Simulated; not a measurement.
# Single-point calculation of Al$_{2}$Cu (part 2 of 2)

Continued. System: Al$_{2}$Cu (slab, 12 atoms in the cell). Method: DFT r2SCAN, scalar-relativistic, plane waves, PAW, no spin polarisation; cutoff 500 eV, 9×9×1 k-mesh, Gaussian smearing of 0.1 eV. The structure derives from a Materials Project entry. It belongs to a series of runs on one base structure; here: (0 0 1) slab cut from the bulk.

Geometry of the input (Å; fractional positions):
```
4.0547  0.0000  0.0000
0.0000  4.0547  0.0000
0.0000  0.0000  25.0345
Al 0.5000  0.0000  0.2996
Al 0.0000  0.5000  0.2996
Cu 0.0000  0.0000  0.3568
Al 0.0000  0.5000  0.4141
Al 0.5000  0.0000  0.4141
Cu 0.5000  0.5000  0.4714
Al 0.5000  0.0000  0.5286
Al 0.0000  0.5000  0.5286
Cu 0.0000  0.0000  0.5859
Al 0.0000  0.5000  0.6432
Al 0.5000  0.0000  0.6432
Cu 0.5000  0.5000  0.7004
```

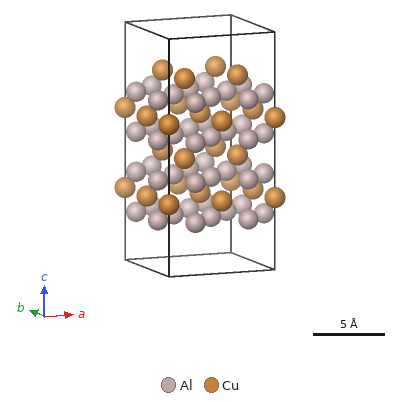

The structure (spheres-only view of the 2 × 2 repeat of the cell, with the vacuum cut short, seen slightly off an axis). An atom can appear more than once, as a periodic image.

What the program printed, continued:
```
SCF iter   1: F=—  HF=-30847.193222 eV  |F-HF|=—  |Δ(HF+E_count)|=         —  Δρ=1.67e-2  dr2=1.72e0  dr2_τ=4.04e-2  ethr=1.77e-3  p=0.029 e·Å  D=1.27e-2 V/Å  ΔV_dip=-0.32 eV  dr2_dipole=5.22e-1  V_vac-E_F(+/−)=4.16/4.48 eV  ⟨swp⟩=10.0  Hψ=4493  notcnv=0  defer=8
efield: sawtooth ramp at fractional position 0.9800 (placed from the atoms, in the widest stretch of the axis that holds none; the zero of the levels goes with the place), width 0.0400; the density the first Hamiltonian is built on has a dipole p = 0.029 e·Å; the dipole correction subtracts the counter field D = 1.27e-2 V/Å, which shifts the + side's vacuum level by -0.32 eV against the − side's; the planar-averaged density in the ramp window peaks in size at 1.8e-5 e/Å³
preconditioner: auto → LDOS  [metal: Δε(μ)=0.021 eV  Ē_g=7.102 eV  σ=0.100 eV  W_gap=0.12  n_scr=60 (ndim 8)  ℏωp=15.1 eV  f_vac=0.470  D(μ)=6.13/eV (n_scr^D=32)  β→1.0]
SCF iter   2: F=—  HF=-30847.688441 eV  |F-HF|=—  |Δ(HF+E_count)|=   4.95e-1  Δρ=3.55e-2  dr2=3.04e0  dr2_τ=1.37e-2  ethr=1.72e-3  p=0.045 e·Å  D=1.99e-2 V/Å  ΔV_dip=-0.50 eV  dr2_dipole=1.96e-2  V_vac-E_F(+/−)=3.75/4.25 eV  ⟨swp⟩=3.0  Hψ=1916  notcnv=0  defer=78
SCF iter   3: F=—  HF=-30847.261907 eV  |F-HF|=—  |Δ(HF+E_count)|=   4.27e-1  Δρ=1.65e-2  dr2=6.74e-1  dr2_τ=1.55e-2  ethr=1.72e-3  p=0.040 e·Å  D=1.78e-2 V/Å  ΔV_dip=-0.45 eV  dr2_dipole=2.46e-2  V_vac-E_F(+/−)=3.82/4.26 eV  ⟨swp⟩=2.0  Hψ=1463  notcnv=0  defer=85
SCF iter   4: F=—  HF=-30847.169056 eV  |F-HF|=—  |Δ(HF+E_count)|=   9.29e-2  Δρ=5.82e-3  dr2=8.92e-2  dr2_τ=4.09e-4  ethr=6.74e-4  p=0.034 e·Å  D=1.51e-2 V/Å  ΔV_dip=-0.38 eV  dr2_dipole=1.17e-3  V_vac-E_F(+/−)=3.81/4.19 eV  ⟨swp⟩=2.0  Hψ=1365  notcnv=0  defer=85
SCF iter   5: F=—  HF=-30847.153886 eV  |F-HF|=—  |Δ(HF+E_count)|=   1.52e-2  Δρ=1.89e-3  dr2=8.99e-3  dr2_τ=5.88e-5  ethr=8.92e-5  p=0.037 e·Å  D=1.63e-2 V/Å  ΔV_dip=-0.41 eV  dr2_dipole=2.48e-4  V_vac-E_F(+/−)=3.78/4.19 eV  ⟨swp⟩=2.0  Hψ=1594  notcnv=0  defer=86
SCF iter   6: F=—  HF=-30847.153923 eV  |F-HF|=—  |Δ(HF+E_count)|=   3.76e-5  Δρ=8.41e-4  dr2=1.85e-3  dr2_τ=9.14e-6  ethr=8.99e-6  p=0.037 e·Å  D=1.62e-2 V/Å  ΔV_dip=-0.41 eV  dr2_dipole=2.42e-6  V_vac-E_F(+/−)=3.79/4.19 eV  ⟨swp⟩=2.8  Hψ=1565  notcnv=0  defer=86
SCF iter   7: F=—  HF=-30847.153987 eV  |F-HF|=—  |Δ(HF+E_count)|=   6.32e-5  Δρ=4.90e-4  dr2=6.65e-4  dr2_τ=4.26e-6  ethr=1.85e-6  p=0.037 e·Å  D=1.62e-2 V/Å  ΔV_dip=-0.41 eV  dr2_dipole=1.80e-5  V_vac-E_F(+/−)=3.79/4.20 eV  ⟨swp⟩=2.0  Hψ=1387  notcnv=0  defer=86
SCF iter   8: F=—  HF=-30847.153882 eV  |F-HF|=—  |Δ(HF+E_count)|=   1.04e-4  Δρ=7.89e-5  dr2=2.17e-5  dr2_τ=1.89e-7  ethr=6.65e-7  p=0.037 e·Å  D=1.64e-2 V/Å  ΔV_dip=-0.41 eV  dr2_dipole=7.32e-7  V_vac-E_F(+/−)=3.79/4.20 eV  ⟨swp⟩=2.1  Hψ=1256  notcnv=0  defer=86
SCF iter   9: F=—  HF=-30847.153960 eV  |F-HF|=—  |Δ(HF+E_count)|=   7.79e-5  Δρ=5.77e-5  dr2=9.88e-6  dr2_τ=5.91e-8  ethr=2.17e-8  p=0.037 e·Å  D=1.65e-2 V/Å  ΔV_dip=-0.41 eV  dr2_dipole=2.62e-7  V_vac-E_F(+/−)=3.79/4.20 eV  ⟨swp⟩=2.9  Hψ=1816  notcnv=0  defer=86
SCF iter  10: F=—  HF=-30847.153962 eV  |F-HF|=—  |Δ(HF+E_count)|=   1.99e-6  Δρ=1.24e-5  dr2=9.78e-7  dr2_τ=1.06e-8  ethr=9.88e-9  p=0.038 e·Å  D=1.65e-2 V/Å  ΔV_dip=-0.41 eV  dr2_dipole=9.35e-8  V_vac-E_F(+/−)=3.79/4.20 eV  ⟨swp⟩=2.1  Hψ=1299  notcnv=0  defer=86
SCF iter  11: F=—  HF=-30847.153963 eV  |F-HF|=—  |Δ(HF+E_count)|=   6.84e-7  Δρ=6.42e-6  dr2=2.09e-7  dr2_τ=5.34e-10  ethr=9.78e-10  p=0.038 e·Å  D=1.66e-2 V/Å  ΔV_dip=-0.41 eV  dr2_dipole=1.85e-8  V_vac-E_F(+/−)=3.79/4.20 eV  ⟨swp⟩=2.1  Hψ=1330  notcnv=0  defer=86
SCF iter  12: F=-30847.153963 eV  HF=-30847.153963 eV  |F-HF|=4.40e-8  |Δ(HF+E_count)|=   3.19e-8  Δρ=3.37e-6  dr2=4.60e-8  dr2_τ=3.11e-10  ethr=1.00e-10  p=0.038 e·Å  D=1.66e-2 V/Å  ΔV_dip=-0.41 eV  dr2_dipole=1.11e-8  V_vac-E_F(+/−)=3.79/4.20 eV  ⟨swp⟩=21.6  Hψ=7839  notcnv=0
SCF 1 converged in 12 iterations: F = -30847.153963 eV  dr2 = 4.60e-8
  greatest PAW one-centre occupation: 1.000 electrons in one spin orbital (limit 2), on the Cu atom at site 11 (counted from 0), in its partial waves of l = 0
WARN: The output density's exchange-correlation potential varies sharply where the density is thin. Do not read a vacuum level from v_tot or v_xc, or from such a field of the output density. On a cell that repeats whose density bears no net charge and no dipole along the vacuum's axis use v_es (v_loc + v_h of the components); under efield.dipole_correction with no amplitude use v_es + v_field, which holds any external_charges[].barrier, or the levels of the report's work_function block, which leave it out; under a non-zero efield.amplitude the vacuum is tilted and has no level; on a cell that repeats and bears such a dipole with no correction it is tilted too, and efield.dipole_correction with no amplitude gives each side of its ramp a level where efield: is served; in a cell that repeats whose density bears a net charge (total_charge, or a fill off its count) it is curved and has none; of a slab under crystal.periodic whose density bears no net charge use v_es, which has a level on each side, short of where the two are joined; of another it falls or rises all the way out and has none; of a slab beside external_charges read slab_vacuum_level instead, which it has where they leave it neutral. The grid or the basis barely resolves most such structure, and the values can differ between equally converged runs; as a rule a tighter scf.convergence.dr2_threshold does not remove it. Where the density itself ripples (under the LDA too) a higher basis.ecutwfc lessens it. The files hold the spikes' plane waves up to the density's cutoff. Files: v_tot_of_output_density and the like, and their columns of v_z.tsv (output.write_potential); v_xc_of_output_density and the like, and their columns of v_comp_z.tsv (output.write_potential_components). Measured: with its Gaussian average of σ = 0.25 Å subtracted twice, the exchange-correlation potential is over 0.1 eV at 3957 of the grid points where the equally averaged density (valence and model cores) is under 1e-3 e/Å³, and 1.75 eV at the most among them, at an averaged density of 3.1e-8 e/Å³. The input density's (outcome.potential() and, of a run that writes arrays, v_tot and v_xc) is over 0.1 eV, so measured, at 945 points of its own thin density, 0.599 eV at the most. See output.write_potential in the manual, Limitations
SCF converged after 12 iterations
Free energy (F): -30847.153963 eV
Harris-Foulkes:  -30847.153963 eV  (|F-HF|=4.40e-8)
Internal energy: -30847.128240 eV  (E = F + TS)
E sigma→0 (E₀):  -30847.141101 eV
Entropy (-TS):   -0.025723 eV (-2.144 meV/atom)
Fermi energy:    2.175038 eV
Dipole field:    D = 0.016674 V/Å  (p = 0.037927 e·Å, saw-weighted, corrected)
Work function:   Φ+ = 3.7864 eV   Φ− = 4.2038 eV
Levels:          The Fermi level and band energies are counted from a zero that moves with the ramp; work functions are not
--- Per-component energies (eV) ---
  E_band       = -2762.535062
  E_kinetic    = 1378.376035
  E_local      = -92125.155676  (includes V_loc(G=0)·N_el)
  E_nonlocal   = 1633.077182
  E_hartree    = 44502.738623
  E_xc         = -627.328298
  E_vxc        = -748.601777  (∫ρ·V_xc dr)
  E_paw        = -10476.266840  (= ΣΔE_a)
  E_vpaw       = -1953.122290  (= ΣTr[D̂ρ^β])
  E_aug_tail   = 0.000583  (compensation charges beyond the density's cutoff)
  E_vtau       = 48.019305  (kinetic-family band-sum trace: ∫τ·v_τ [+ j·A + Jᵃ·Aᵃ] dr)
  E_efield     = 0.000316  (sawtooth field / dipole correction)
  E_vefield    = -0.620832  (∫n·V_field dr)
  E_ewald      = 24869.115131
  E_core_change = -1.685296  (= ΣΔE_core)
  E_smearing   = -0.025723  (= −TS)
  E_closure    = -0.000000  (closes the sum)
  Σ components = -30847.153963   (vs F -30847.153963, Δ=0.00e0)
--- Forces (eV/Å), atoms counted from 1 ---
  atom   1  Al     0.00000000    -0.00000000     0.23065646
  atom   2  Al     0.00000000    -0.00000000     0.23065646
  atom   3  Cu    -0.00000000     0.00000000    -0.32928847
  atom   4  Al    -0.00000000    -0.00000000    -0.11046087
  atom   5  Al    -0.00000000     0.00000000    -0.11046087
  atom   6  Cu     0.00000000     0.00000000     0.08174007
  atom   7  Al     0.00000000    -0.00000000     0.07161518
  atom   8  Al     0.00000000     0.00000000     0.07161518
  atom   9  Cu     0.00000000     0.00000000     0.03065995
  atom  10  Al     0.00000000    -0.00000000     0.20456077
  atom  11  Al     0.00000000     0.00000000     0.20456077
  atom  12  Cu    -0.00000000     0.00000000    -0.57587016
  max |Σ_I F_I| component: 1.55e-5 eV/Å
--- Stress (GPa, compression-positive) ---
       -0.626557       0.000000      -0.000000
        0.000000      -0.626557       0.000000
       -0.000000       0.000000      -0.767799
  P = ⅓ Tr σ = -0.6736 GPa (-6.736 kbar)
--- Band table (eV; the first three rows and the last of 15) ---
  k-point 0: bands = ["-115.6012", "-115.5879", "-115.5701", "-114.5472", "-71.3959", "-71.3959", "-71.3877", "-71.3773", "-71.3761", "-71.3761", "-71.3665", "-71.3665", "-71.3458", "-70.4033", "-70.3662", "-70.3662", "-8.4090", "-7.6746", "-6.4784", "-4.9525", "-3.1527", "-3.0564", "-2.8607", "-2.6452", "-2.4995", "-2.4995", "-2.3512", "-2.3512", "-2.3004", "-2.1307", "-2.1307", "-2.0473", "-1.9537", "-1.8944", "-1.8257", "-1.5830", "-1.4135", "-1.2876", "-1.2876", "-1.1078", "-0.8815", "-0.1249", "0.3499", "0.3499", "1.2561", "1.2561", "1.8164", "2.6000", "2.6000", "2.9042", "3.3394", "3.4947", "4.1523", "4.1630", "4.3377", "4.3377", "4.6048", "4.9247", "5.6325", "5.8479", "6.0440", "6.2833"]
  k-point 1: bands = ["-115.6012", "-115.5879", "-115.5701", "-114.5472", "-71.3959", "-71.3959", "-71.3877", "-71.3773", "-71.3761", "-71.3761", "-71.3665", "-71.3665", "-71.3458", "-70.4033", "-70.3662", "-70.3662", "-8.2923", "-7.5604", "-6.3695", "-4.8573", "-3.1306", "-3.0630", "-2.9013", "-2.6582", "-2.5307", "-2.4846", "-2.3666", "-2.3492", "-2.3097", "-2.1445", "-2.0798", "-2.0322", "-1.9651", "-1.9021", "-1.8573", "-1.6923", "-1.4333", "-1.2781", "-1.2719", "-1.1297", "-0.8943", "-0.3854", "-0.0847", "0.4840", "0.5521", "1.3621", "1.4178", "2.1076", "2.6857", "2.9713", "3.3431", "3.5918", "4.0024", "4.4142", "4.5540", "4.8012", "5.0122", "5.2143", "5.4746", "6.0387", "6.2229", "6.2468"]
  k-point 2: bands = ["-115.6012", "-115.5879", "-115.5701", "-114.5472", "-71.3959", "-71.3959", "-71.3877", "-71.3773", "-71.3761", "-71.3761", "-71.3666", "-71.3665", "-71.3458", "-70.4033", "-70.3662", "-70.3662", "-7.9445", "-7.2217", "-6.0511", "-4.5865", "-3.5050", "-3.1289", "-2.8849", "-2.7224", "-2.6153", "-2.4445", "-2.3863", "-2.3457", "-2.3209", "-2.1792", "-2.0671", "-1.9987", "-1.9907", "-1.9567", "-1.9221", "-1.9164", "-1.5478", "-1.2806", "-1.2398", "-1.1993", "-1.0017", "-0.9264", "-0.6082", "-0.0231", "0.5738", "0.8651", "1.4922", "1.6672", "2.3406", "2.9205", "3.1740", "3.7140", "3.9453", "4.4516", "4.6199", "4.9050", "5.3478", "5.8270", "6.2295", "6.6079", "6.8053", "6.8808"]
  k-point 14: bands = ["-115.6012", "-115.5879", "-115.5701", "-114.5472", "-71.3960", "-71.3960", "-71.3877", "-71.3773", "-71.3762", "-71.3762", "-71.3666", "-71.3666", "-71.3457", "-70.4033", "-70.3662", "-70.3662", "-4.8316", "-4.2580", "-4.0687", "-3.8345", "-3.6111", "-3.4170", "-3.1571", "-3.1541", "-3.0944", "-3.0333", "-2.9266", "-2.7127", "-2.3040", "-2.2353", "-2.0404", "-2.0206", "-1.9809", "-1.9199", "-1.8447", "-1.7994", "-1.7415", "-1.7003", "-1.4803", "-1.3896", "-1.2963", "-1.1806", "-0.9283", "-0.8800", "-0.7669", "-0.7168", "-0.3460", "-0.1461", "0.0019", "0.2734", "1.0106", "1.2030", "1.7961", "1.8039", "3.7376", "4.4108", "4.5677", "4.7105", "5.5167", "6.3210", "6.3963", "6.8464"]
```

Summary:

- outcome: converged
- electrons treated: 100
- free energy: −30847.1540 eV
- work function, top face: 3.79 eV
- work function, bottom face: 4.20 eV
- Fermi energy: 2.175 eV
- gap on the k-point mesh: none (metallic)
- work function (upper face): 3.79 eV
- largest force (length of the vector): 0.576 eV/Å
- hardware: 2 threads of Arm Neoverse V1, 24 GiB of memory available, shared host
- wall time: 70 s (CPU time 2.3 min)
- peak memory: 1.3 GiB

Warnings of the run: the exchange-correlation potential is rough where the density is thin.
